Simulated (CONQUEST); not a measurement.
## Energy of TiAu along an even scaling of the cell

System: TiAu (Pm-3m, 2 atoms in the cell).
Method: Kohn-Sham DFT of a periodic cell, PBE, PseudoDojo NC PBE, no spin polarisation (CONQUEST 1.3).

The 7 runs differ only in the geometry, by an even scaling of the cell at fixed fractional positions. The structure derives from an entry of the Crystallography Open Database.

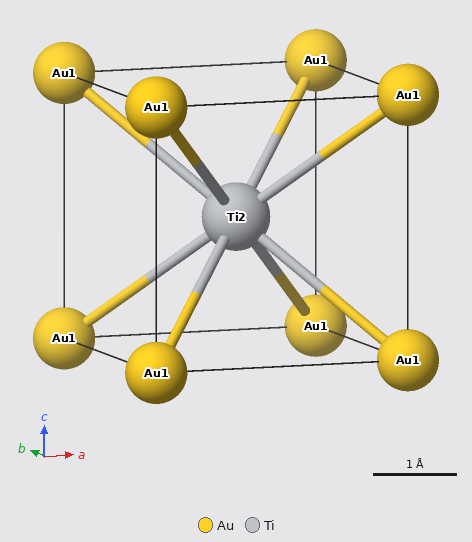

Figure 1. The structure of run 4 (ball-and-stick view of the cell of the calculation, seen slightly off an axis; atoms are numbered from 1 in the order of the input).

**Input of run 4**
```
IO.Title TiAu
IO.Coordinates coords.dat
IO.FractionalAtomicCoords T
IO.Iprint 2
IO.Iprint_init 1
General.NumberOfSpecies 2
General.PseudopotentialType hamann
AtomMove.TypeOfRun static
AtomMove.FullStress T
Grid.PointsAlongX 36
Grid.PointsAlongY 36
Grid.PointsAlongZ 36
DM.SolutionMethod diagon
Diag.MPMesh T
Diag.GammaCentred T
Diag.MPMeshX 8
Diag.MPMeshY 8
Diag.MPMeshZ 8
Diag.kT 0.00183747
minE.SCTolerance 1e-6
SC.MaxIters 100
IO.AtomChargeOutput T
%block ChemicalSpeciesLabel
1 196.970 Au
2 47.880 Ti
%endblock
```

Command:
```bash
Conquest
```

Lattice vectors (Å) and fractional positions of run 4:
```
   3.254000    0.000000    0.000000
   0.000000    3.254000    0.000000
   0.000000    0.000000    3.254000
Au  0.000000  0.000000  0.000000
Ti  0.500000  0.500000  0.500000
```

Run 3 has the same physical settings and fractional positions; its lattice vectors (Å) are:
```
   3.232160    0.000000    0.000000
   0.000000    3.232160    0.000000
   0.000000    0.000000    3.232160
```

**Results, with one run withheld**

```csv
run,volume per atom (Å³),"free energy per atom, from the lowest run given (meV)",pressure (GPa)
1,16.194,48.15,12.81
2,16.538,25.11,8.77
3,16.883,?,?
4,17.228,2.09,2.08
5,17.572,0.00,−0.48
6,17.917,4.10,−3.25
7,18.261,12.85,−5.05
```

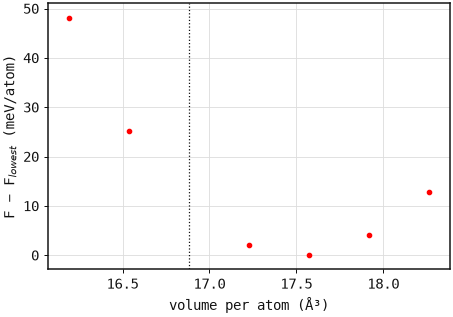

Figure 2. Free energy per atom of the runs given; the dotted line marks run 3.

Estimate the energy of run 3 from the others.

A cubic polynomial in V^(−2/3) (the Birch–Murnaghan form), fitted to the 6 runs given, misses them by at most 0.17 meV per atom. With x = V^(−2/3) − 0.14973 Å⁻², it reads F = 1.5336 + 2118.8 x + 7.6501e+05 x² + 1.8407e+06 x³ (meV per atom). At run 3 it gives 10.03 meV per atom, and the run itself gives 9.82. The slope of the fit gives a pressure −dF/dV of 5.33 GPa there, and the run prints 5.31 GPa. The fit has its minimum at 17.503 Å³ per atom, where V d²F/dV² gives 136 GPa: the bulk modulus at this level, since symmetry fixes the shape and the positions.

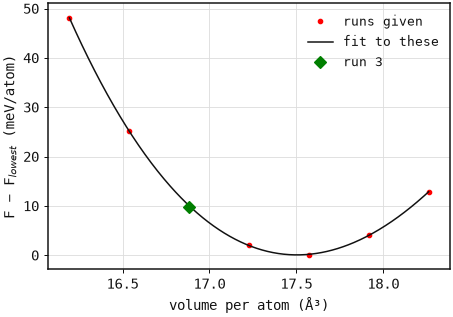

Figure 3. The fit and the withheld run.

**Some lines of the output (run 3)**
```
[...]
          DFT Total Energy                 :      -207.556813441636336 Ha
          Free Energy (E-TS)               :      -207.560770016950471 Ha
          DFT Total Energy                 :      -207.559498207618731 Ha
          Free Energy (E-TS)               :      -207.560795008344996 Ha
          DFT Total Energy                 :      -207.559322852756907 Ha
          Free Energy (E-TS)               :      -207.560743460734074 Ha
          DFT Total Energy                 :      -207.559530532489930 Ha
          Free Energy (E-TS)               :      -207.560742476139865 Ha
          DFT Total Energy                 :      -207.559533973498276 Ha
          Free Energy (E-TS)               :      -207.560741495564969 Ha
          DFT Total Energy                 :      -207.559535367752432 Ha
      | Free Energy as E-TS      =      -207.560741495564969 Ha
      |* DFT total energy        =      -207.559535367752432 Ha
    force: Average pressure:      5.31209633 GPa
```

Notes: Spin–orbit coupling is left out, which matters for Au. With a small basis of atomic orbitals these values can differ much from converged plane-wave results.

Time and hardware: 7 timed runs behind this (PBE equation of state) needed 94 s to 2.1 min of wall time each (median 1.8 min), on one thread of Intel Xeon Platinum 8488C (Sapphire Rapids). The hosts were shared with other jobs, which can slow a run.
